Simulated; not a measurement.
Geometry relaxation, with input and output: GaSb (part 3 of 3)

GaSb (slab, 16 atoms in the cell); DFT PBE+D3(BJ), scalar-relativistic, plane waves, PAW, no spin polarisation; cutoff 420 eV, 2×3×1 k-mesh, Gaussian smearing of 0.1 eV. The structure derives from an entry of the Crystallography Open Database. The input holds or restrains some coordinates. It belongs to a series of runs on one base structure; here: clean slab, lower planes held.

Geometry of the input (Å; fractional positions):
```
8.6681  0.0000  0.0000
0.0000  6.1293  0.0000
0.0000  0.0000  22.5011
Ga 0.2500  0.5000  0.3555
Ga 0.7500  0.5000  0.3555
Sb 0.5000  0.2500  0.3555
Sb 0.0000  0.2500  0.3555
Ga 0.5000  0.0000  0.4518
Ga 0.0000  0.0000  0.4518
Sb 0.7500  0.7500  0.4518
Sb 0.2500  0.7500  0.4518
Ga 0.7500  0.5000  0.5482
Ga 0.2500  0.5000  0.5482
Sb 0.0000  0.2500  0.5482
Sb 0.5000  0.2500  0.5482
Ga 0.0000  0.0000  0.6445
Ga 0.5000  0.0000  0.6445
Sb 0.2500  0.7500  0.6445
Sb 0.7500  0.7500  0.6445
```

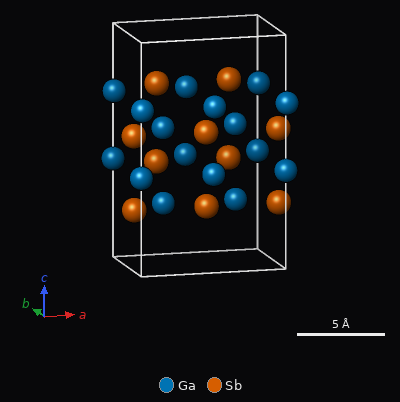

Figure 1. The geometry at step 3 of the log (spheres-only view of the cell of the calculation, with the vacuum cut short, seen slightly off an axis).

### Output, continued
```
  k-point 2: bands = ["-28.5509", "-28.5509", "-28.5455", "-28.5455", "-28.5384", "-28.5384", "-28.5262", "-28.5262", "-28.5251", "-28.5251", "-28.5231", "-28.5231", "-28.5058", "-28.5058", "-28.5004", "-28.5004", "-28.4858", "-28.4858", "-28.4737", "-28.4737", "-28.2406", "-28.2406", "-28.2229", "-28.2229", "-28.1975", "-28.1975", "-28.1893", "-28.1893", "-28.1751", "-28.1751", "-28.0839", "-28.0839", "-28.0770", "-28.0770", "-27.9880", "-27.9880", "-27.9618", "-27.9618", "-27.9422", "-27.9422", "-14.9351", "-14.9351", "-14.9016", "-14.9016", "-14.8872", "-14.8872", "-14.8863", "-14.8863", "-14.8555", "-14.8555", "-14.8537", "-14.8537", "-14.8141", "-14.8141", "-14.8068", "-14.8068", "-14.7917", "-14.7917", "-14.7707", "-14.7707", "-14.7693", "-14.7693", "-14.7683", "-14.7683", "-14.7598", "-14.7598", "-14.7480", "-14.7480", "-14.7446", "-14.7446", "-14.6894", "-14.6894", "-14.6815", "-14.6815", "-14.6612", "-14.6612", "-14.6376", "-14.6376", "-14.6266", "-14.6266", "-10.3769", "-10.3769", "-9.5296", "-9.5296", "-8.7032", "-8.7032", "-8.5172", "-8.5172", "-6.2395", "-6.2395", "-5.7318", "-5.7318", "-4.5058", "-4.5058", "-3.3006", "-3.3006", "-3.0594", "-3.0594", "-2.5075", "-2.5075", "-2.3260", "-2.3260", "-2.1388", "-2.1388", "-1.4948", "-1.4948", "-1.3500", "-1.3500", "-0.8342", "-0.8342", "-0.2202", "-0.2202", "0.6282", "0.6282", "1.6129", "1.6129", "2.0638", "2.0638", "2.6270", "2.6270", "2.6927", "2.6927", "3.1791", "3.1791", "3.4576", "3.4576", "3.8165", "3.8165", "4.2320", "4.2320", "4.6353", "4.6353", "4.7645", "4.7645", "4.8906"]
  k-point 3: bands = ["-28.5508", "-28.5508", "-28.5455", "-28.5455", "-28.5383", "-28.5383", "-28.5262", "-28.5262", "-28.5253", "-28.5253", "-28.5230", "-28.5230", "-28.5058", "-28.5058", "-28.5004", "-28.5004", "-28.4858", "-28.4858", "-28.4737", "-28.4737", "-28.2407", "-28.2407", "-28.2229", "-28.2229", "-28.1975", "-28.1975", "-28.1893", "-28.1893", "-28.1751", "-28.1751", "-28.0839", "-28.0839", "-28.0770", "-28.0770", "-27.9880", "-27.9880", "-27.9618", "-27.9618", "-27.9422", "-27.9422", "-14.9353", "-14.9353", "-14.9017", "-14.9017", "-14.8870", "-14.8870", "-14.8860", "-14.8860", "-14.8556", "-14.8556", "-14.8537", "-14.8537", "-14.8108", "-14.8108", "-14.8053", "-14.8053", "-14.7913", "-14.7913", "-14.7727", "-14.7727", "-14.7706", "-14.7706", "-14.7699", "-14.7699", "-14.7599", "-14.7599", "-14.7478", "-14.7478", "-14.7445", "-14.7445", "-14.6908", "-14.6908", "-14.6824", "-14.6824", "-14.6619", "-14.6619", "-14.6374", "-14.6374", "-14.6264", "-14.6264", "-10.0605", "-10.0605", "-9.3948", "-9.3948", "-9.1517", "-9.1517", "-8.8172", "-8.8172", "-5.6679", "-5.6679", "-5.5744", "-5.5744", "-4.9073", "-4.9073", "-4.2542", "-4.2542", "-2.7748", "-2.7748", "-2.7047", "-2.7047", "-2.1073", "-2.1073", "-1.7341", "-1.7341", "-1.4880", "-1.4880", "-1.1022", "-1.1022", "-0.7479", "-0.7479", "-0.1189", "-0.1189", "0.6353", "0.6353", "1.5183", "1.5183", "2.1180", "2.1180", "2.5704", "2.5704", "3.1654", "3.1654", "3.4912", "3.4912", "3.9623", "3.9623", "4.1646", "4.1646", "4.5228", "4.5228", "4.7317", "4.7317", "4.9095", "4.9095", "4.9825"]
--- Relaxed structure (5 steps of the walk, 5 accepted, 0 SCFs on fresh bases) ---
  F+E_penalty+E_count = -82141.91780260 eV   max|allowed force component| = 6.937e-3 eV/Å
  atoms:
    - { symbol: Ga, position: [0.24999999999999997, 0.49999999999999994, 0.35553877650000004] }
    - { symbol: Ga, position: [0.7499999999999999, 0.49999999999999994, 0.35553877650000004] }
    - { symbol: Sb, position: [0.49999999999999994, 0.24999999999999997, 0.35553877650000004] }
    - { symbol: Sb, position: [0.0, 0.24999999999999997, 0.35553877650000004] }
    - { symbol: Ga, position: [0.49999999999999994, 0.0, 0.4518462588] }
    - { symbol: Ga, position: [0.0, 0.0, 0.4518462588] }
    - { symbol: Sb, position: [0.7499999999999999, 0.7499999999999999, 0.4518462588] }
    - { symbol: Sb, position: [0.24999999999999997, 0.7499999999999999, 0.4518462588] }
    - { symbol: Ga, position: [0.7499999999999999, 0.5081177980600494, 0.554427828436468] }
    - { symbol: Ga, position: [0.24999999999999997, 0.5081177980600494, 0.554427828436468] }
    - { symbol: Sb, position: [-6.272962801749123e-20, 0.2576369949861981, 0.5479360792560571] }
    - { symbol: Sb, position: [0.49999999999999994, 0.2576369949861981, 0.5479360792560571] }
    - { symbol: Ga, position: [-5.161266681285929e-18, -0.05936495171482637, 0.6265524398110004] }
    - { symbol: Ga, position: [0.49999999999999994, -0.05936495171482637, 0.6265524398110004] }
    - { symbol: Sb, position: [0.24999999999999997, 0.7227452507373944, 0.6583745079030261] }
    - { symbol: Sb, position: [0.7499999999999999, 0.7227452507373944, 0.6583745079030261] }
```

### Trajectory as extended XYZ (Å, eV, eV/Å), 5 frames, from step=1 to step=5
```
16
Lattice="8.6681 0.0000 0.0000 0.0000 6.1293 0.0000 0.0000 0.0000 22.5011" Properties=species:S:1:pos:R:3:forces:R:3 step=1 energy=-82141.01216
Ga    2.1670    3.0646    8.0000    0.0000  -0.4623   0.8132
Ga    6.5011    3.0646    8.0000    0.0000  -0.4623   0.8132
Sb    4.3340    1.5323    8.0000    0.0000  -0.0355  -0.9067
Sb    0.0000    1.5323    8.0000    0.0000  -0.0355  -0.9067
Ga    4.3340    0.0000   10.1670    0.0000   0.0323   0.0615
Ga    0.0000    0.0000   10.1670    0.0000   0.0323   0.0615
Sb    6.5011    4.5969   10.1670    0.0000   0.4653  -0.4091
Sb    2.1670    4.5969   10.1670    0.0000   0.4653  -0.4091
Ga    6.5011    3.0646   12.3340    0.0000   0.0323  -0.0615
Ga    2.1670    3.0646   12.3340    0.0000   0.0323  -0.0615
Sb    0.0000    1.5323   12.3340    0.0000   0.4653   0.4091
Sb    4.3340    1.5323   12.3340    0.0000   0.4653   0.4091
Ga    0.0000    0.0000   14.5011    0.0000  -0.4623  -0.8132
Ga    4.3340    0.0000   14.5011    0.0000  -0.4623  -0.8132
Sb    2.1670    4.5969   14.5011    0.0000  -0.0355   0.9067
Sb    6.5011    4.5969   14.5011    0.0000  -0.0355   0.9067
16
Lattice="8.6681 0.0000 0.0000 0.0000 6.1293 0.0000 0.0000 0.0000 22.5011" Properties=species:S:1:pos:R:3:forces:R:3 step=2 energy=-82141.61542
Ga    2.1670    3.0646    8.0000    0.0000  -0.5865   0.9127
Ga    6.5011    3.0646    8.0000    0.0000  -0.5865   0.9127
Sb    4.3340    1.5323    8.0000    0.0000  -0.0014  -1.0550
Sb    0.0000    1.5323    8.0000    0.0000  -0.0014  -1.0550
Ga    4.3340    0.0000   10.1670    0.0000   0.3019   0.4095
Ga    0.0000    0.0000   10.1670    0.0000   0.3019   0.4095
Sb    6.5011    4.5969   10.1670    0.0000   0.5627  -0.3822
Sb    2.1670    4.5969   10.1670    0.0000   0.5627  -0.3822
Ga    6.5011    3.1123   12.3648    0.0000   0.2258   0.3250
Ga    2.1670    3.1123   12.3648    0.0000   0.2258   0.3250
Sb    0.0000    1.6157   12.3678    0.0000  -0.0790  -0.0946
Sb    4.3340    1.6157   12.3678    0.0000  -0.0790  -0.0946
Ga    0.0000   -0.1146   14.3435    0.0000  -0.3829  -0.4362
Ga    4.3340   -0.1146   14.3435    0.0000  -0.3829  -0.4362
Sb    2.1670    4.5327   14.6817    0.0000  -0.0400   0.3208
Sb    6.5011    4.5327   14.6817    0.0000  -0.0400   0.3208
16
Lattice="8.6681 0.0000 0.0000 0.0000 6.1293 0.0000 0.0000 0.0000 22.5011" Properties=species:S:1:pos:R:3:forces:R:3 step=3 energy=-82141.86446
Ga    2.1670    3.0646    8.0000    0.0000  -0.6443   0.9386
Ga    6.5011    3.0646    8.0000    0.0000  -0.6443   0.9386
Sb    4.3340    1.5323    8.0000    0.0000   0.0244  -1.1325
Sb    0.0000    1.5323    8.0000    0.0000   0.0244  -1.1325
Ga    4.3340    0.0000   10.1670    0.0000   0.3622   0.4183
Ga    0.0000    0.0000   10.1670    0.0000   0.3622   0.4183
Sb    6.5011    4.5969   10.1670    0.0000   0.5016  -0.2575
Sb    2.1670    4.5969   10.1670    0.0000   0.5016  -0.2575
Ga    6.5011    3.1537   12.4289    0.0000   0.0436   0.2885
Ga    2.1670    3.1537   12.4289    0.0000   0.0436   0.2885
Sb    0.0000    1.6268   12.3448    0.0000  -0.1069  -0.1078
Sb    4.3340    1.6268   12.3448    0.0000  -0.1069  -0.1078
Ga    0.0000   -0.2382   14.1928    0.0000  -0.1714  -0.1376
Ga    4.3340   -0.2382   14.1928    0.0000  -0.1714  -0.1376
Sb    2.1670    4.4908   14.7914    0.0000  -0.0092  -0.0098
Sb    6.5011    4.4908   14.7914    0.0000  -0.0092  -0.0098
16
Lattice="8.6681 0.0000 0.0000 0.0000 6.1293 0.0000 0.0000 0.0000 22.5011" Properties=species:S:1:pos:R:3:forces:R:3 step=4 energy=-82141.91576
Ga    2.1670    3.0646    8.0000    0.0000  -0.6383   0.9582
Ga    6.5011    3.0646    8.0000    0.0000  -0.6383   0.9582
Sb    4.3340    1.5323    8.0000    0.0000   0.0279  -1.1449
Sb    0.0000    1.5323    8.0000    0.0000   0.0279  -1.1449
Ga    4.3340    0.0000   10.1670    0.0000   0.2617   0.2855
Ga    0.0000    0.0000   10.1670    0.0000   0.2617   0.2855
Sb    6.5011    4.5969   10.1670    0.0000   0.3259  -0.0697
Sb    2.1670    4.5969   10.1670    0.0000   0.3259  -0.0697
Ga    6.5011    3.1100   12.4818    0.0000   0.0330  -0.0200
Ga    2.1670    3.1100   12.4818    0.0000   0.0330  -0.0200
Sb    0.0000    1.5751   12.3312    0.0000   0.0318   0.0089
Sb    4.3340    1.5751   12.3312    0.0000   0.0318   0.0089
Ga    0.0000   -0.3450   14.1237    0.0000  -0.0396  -0.0378
Ga    4.3340   -0.3450   14.1237    0.0000  -0.0396  -0.0378
Sb    2.1670    4.4359   14.8166    0.0000  -0.0011   0.0204
Sb    6.5011    4.4359   14.8166    0.0000  -0.0011   0.0204
16
Lattice="8.6681 0.0000 0.0000 0.0000 6.1293 0.0000 0.0000 0.0000 22.5011" Properties=species:S:1:pos:R:3:forces:R:3 step=5 energy=-82141.91780
Ga    2.1670    3.0646    8.0000    0.0000  -0.6455   0.9604
Ga    6.5011    3.0646    8.0000    0.0000  -0.6455   0.9604
Sb    4.3340    1.5323    8.0000    0.0000   0.0278  -1.1563
Sb    0.0000    1.5323    8.0000    0.0000   0.0278  -1.1563
Ga    4.3340    0.0000   10.1670    0.0000   0.2777   0.2973
Ga    0.0000    0.0000   10.1670    0.0000   0.2777   0.2973
Sb    6.5011    4.5969   10.1670    0.0000   0.3399  -0.0934
Sb    2.1670    4.5969   10.1670    0.0000   0.3399  -0.0934
Ga    6.5011    3.1144   12.4752    0.0000  -0.0022   0.0041
Ga    2.1670    3.1144   12.4752    0.0000  -0.0022   0.0041
Sb    0.0000    1.5791   12.3291    0.0000  -0.0018  -0.0069
Sb    4.3340    1.5791   12.3291    0.0000  -0.0018  -0.0069
Ga    0.0000   -0.3639   14.0981    0.0000   0.0019  -0.0008
Ga    4.3340   -0.3639   14.0981    0.0000   0.0019  -0.0008
Sb    2.1670    4.4299   14.8141    0.0000   0.0022  -0.0043
Sb    6.5011    4.4299   14.8141    0.0000   0.0022  -0.0043
```

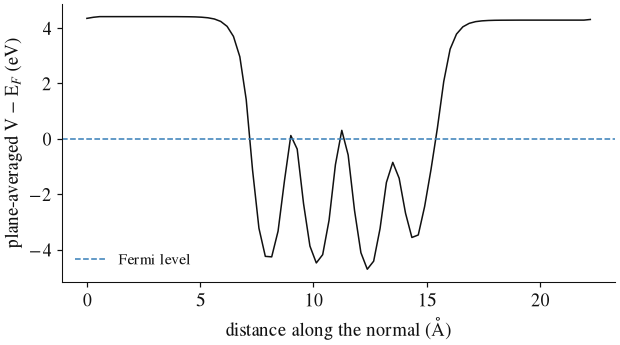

Figure 2. Plane average of the electrostatic potential energy of an electron across the cell, from the Fermi level. The vacuum level lies 4.28 eV above the Fermi level on the upper side and 4.41 eV on the lower.

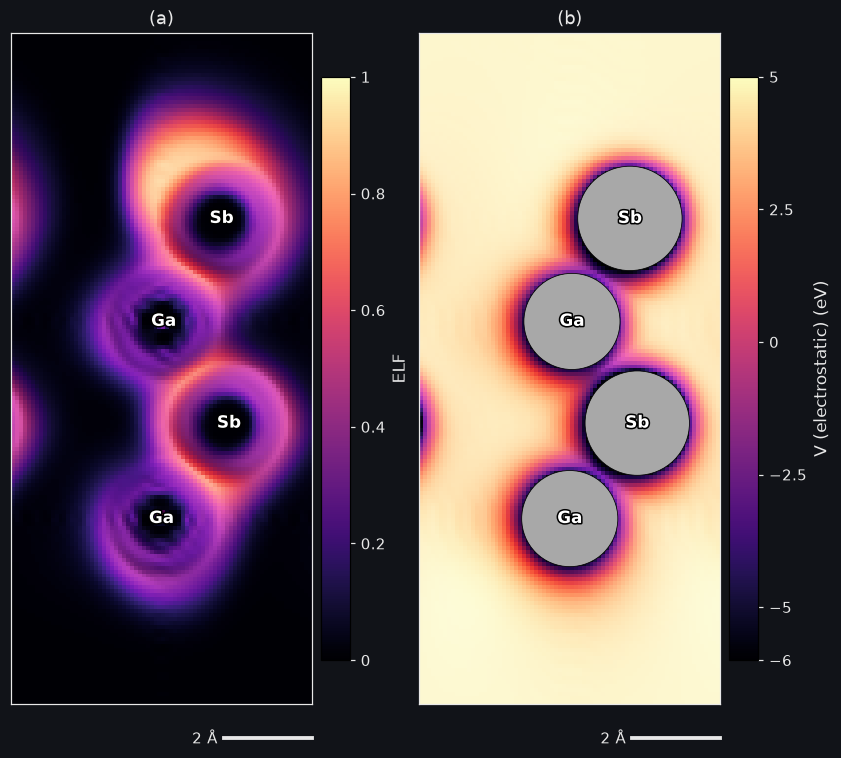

Figure 3. (a) ELF; (b) electrostatic potential (local pseudopotential plus Hartree) felt by an electron on the (100) plane of the calculation cell, a cut from vacuum to vacuum. Grey discs, where drawn, cover atomic cores. Ga–Sb (2.65 Å): the ELF peaks at about 0.65 between the atoms. Ga–Sb (2.65 Å): the ELF peaks at about 0.65 between the atoms. Ga–Sb (2.74 Å): the ELF peaks at about 0.70 between the atoms. The strong features right at Ga lie inside the PAW spheres (semicore, d or f shells) and say nothing about bonding. In a PAW calculation such maps are meaningful between the atoms, not at the nuclei.

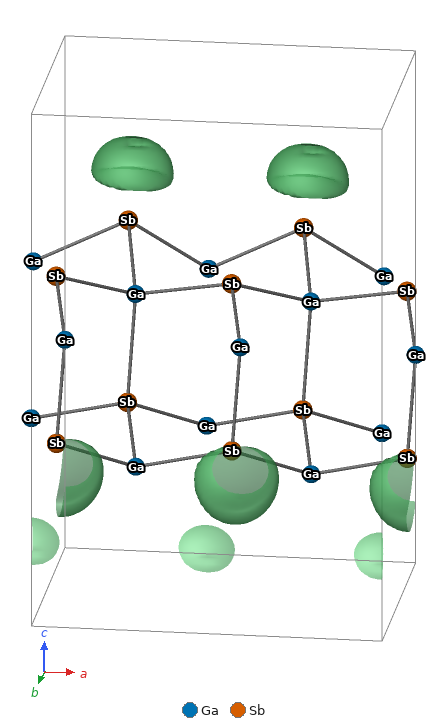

Figure 4. Isosurface of the ELF at 0.75 (green), seen at an oblique angle. Only the valence region is drawn (cores and ρ < 0.01 e/Å³ removed). Sticks mark near contacts. Profiles from the grid: Ga–Sb (2.63 Å): the ELF peaks at about 0.70 between the atoms. Ga–Sb (2.68 Å): the ELF peaks at about 0.70 between the atoms.

A run of the PBE+D3(BJ) relaxation behind this (16 atoms in its input) took 36 s (wall time) on 4 threads of AMD EPYC 9R45 (Zen 5), with a peak memory of 2.6 GiB. Command: `dft run input.yaml --threads 4 --pin off --max-ram 10240MiB --backend cpu --events-out ev --progress --plain --runs-dir out`. The host was shared with other jobs. The program was a development build.
